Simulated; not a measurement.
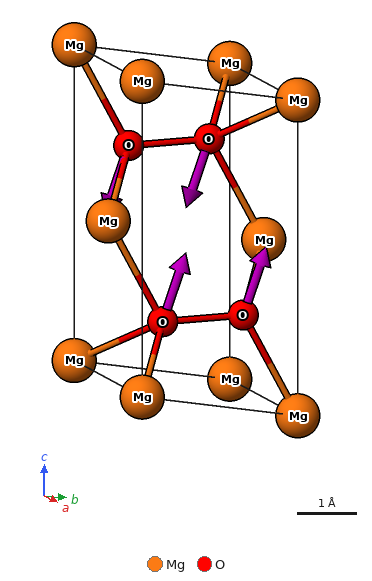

Normal modes of crystalline MgO2, at the zone centre of a doubled cell. The levels lie at 163, 245, 282, 294, 302, 303, 377, 409 (×2), 410, 440 (×2), 474, 929, 950 cm⁻¹. One mode is drawn. The purple arrows are the displacements of the atoms (eigenvector over the root of the mass), of arbitrary overall length and sign. A ball-and-stick model of the cell of the calculation, seen slightly off an axis.

Method: DFT PBEsol, scalar-relativistic, plane waves, PAW. Settings: plane-wave cutoff 420 eV; k-point mesh 10 × 10 × 6; occupations gaussian; smearing width 0.05 eV; no spin polarisation.

Frequencies are those without the non-analytic (LO–TO) term.

To which level does it belong?

The level at 410 cm⁻¹. This is a non-degenerate mode, level 9 of 13, counted from below (the three translations aside). The Mg atoms stay at rest; all motion is roughly along [1 2 3] of the drawn cell; atoms of one kind move against one another, with no net shift of their sublattice. It changes sign from one half of the doubled cell to the other: it belongs to the zone boundary, q = (0, 0, 1/2) in the reciprocal vectors of the undoubled cell.

Run time: the PBEsol phonon run behind this took 85 s of wall time on 2 threads of Intel Xeon Platinum 8488C (Sapphire Rapids), with a peak memory of 0.81 GiB. The command was `dft run input.yaml --threads 2 --pin off --max-ram 5120MiB --backend cpu --events-out ev --progress --plain --runs-dir out`. The host was shared with other jobs. The program was a development build.
